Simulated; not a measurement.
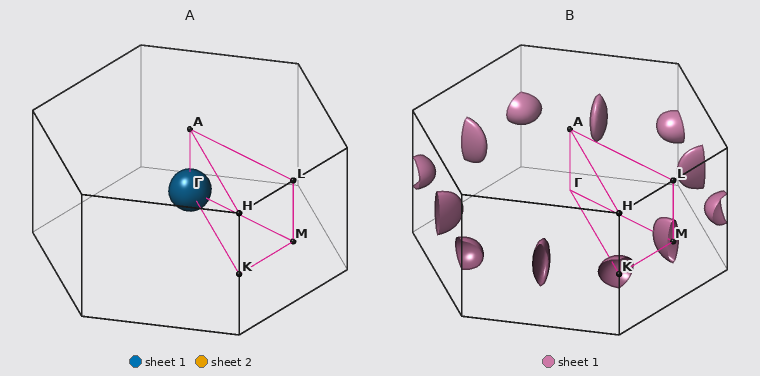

Constant-energy surfaces of BP in space group P6_3mc near its two band edges (0.20 eV into the valence band, 0.30 eV into the conduction band), in unknown order.

These are results of DFT PBE, scalar-relativistic, plane waves, PAW; levels and slopes on a dense k mesh at the converged density, not measurements. No spin polarisation. The levels come from a k mesh of 30×30×16 points. Cell and positions as given, without relaxation. The cell comes from a database of computed structures, not from a measurement.

Masses come from a second pass at points close to the extrema; at the energies drawn a band may no longer be parabolic.

### Which panel shows the holes and which the electrons?

A shows the valence band (holes), B the conduction band (electrons).

### Describe the extrema and the gap.

Valence band (extrema up to 0.20 eV from the edge): one maximum at Γ, two bands meeting there, with masses of 0.21 and 0.59 mₑ along x, 0.21 and 0.60 mₑ along y and 0.58 mₑ along z. Band 8 forms the valence edge; band 7 meets it there.
Conduction band (extrema up to 0.30 eV from the edge): two equivalent minima at K, principal masses 0.25, 0.43 and 0.43 mₑ; three equivalent minima at M, 0.15 eV above the edge, principal masses 0.13, 1.22 and 1.29 mₑ. Band 9 forms the conduction edge.
The gap is indirect, 1.03 eV at this level of theory, which underestimates gaps and can reorder valleys that lie close.

Where one band's surface lies inside another's, the outer one hides all or part of it.

Spin-orbit coupling, left out here, can split bands that meet at an edge and change their masses.

The run (self-consistency and the dense mesh) took 54 s on 1 thread of Arm Neoverse V1, on a shared host, peak memory 0.5 GiB.
